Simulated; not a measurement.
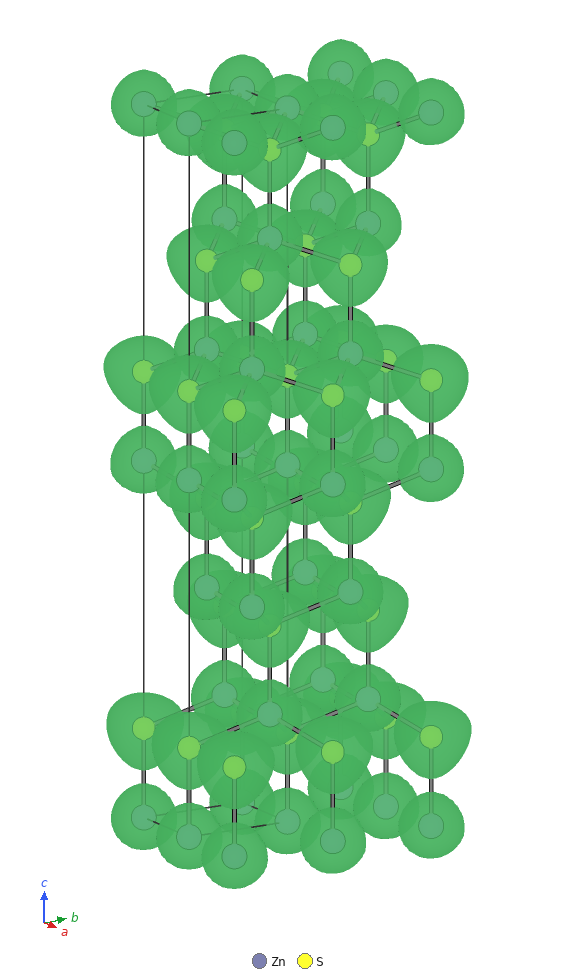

ZnS. Isosurface of the valence pseudo-density at 0.6 e/Å³ (green), seen slightly off an axis. Sticks mark near contacts.

Space group P6₃mc; computed pressure about −3 GPa in this cell.

These are results of Kohn-Sham DFT of a periodic cell, RPBE with D3(BJ), built-in PAW, not measurements.

In a PAW calculation such maps are meaningful between the atoms, not at the nuclei.

> Which contacts does the surface bridge?

At this value the density breaks into separate islands; it holds about 70 % of the electrons treated as valence. It bridges none of the near contacts. It is pinched off along the shortest Zn–S (2.30 Å) contacts. On the grid the lowest density along these lines, outside the cores, is 0.51 e/Å³ (Zn–S, 2.30 Å).

> Metal or insulator at this level of theory?

It is gapped, with a Kohn–Sham gap of 2.5 eV at the computed k-points (the band edges may lie off the mesh, which would make the gap smaller).

Time and hardware: a run of the RPBE+D3(BJ) single point behind this (12 atoms in its input) took 16 s of wall time on 2 threads of Intel Xeon Platinum 8375C (Ice Lake), with a peak memory of 0.64 GiB. The host was shared, so the time is rough. The program was a development build.
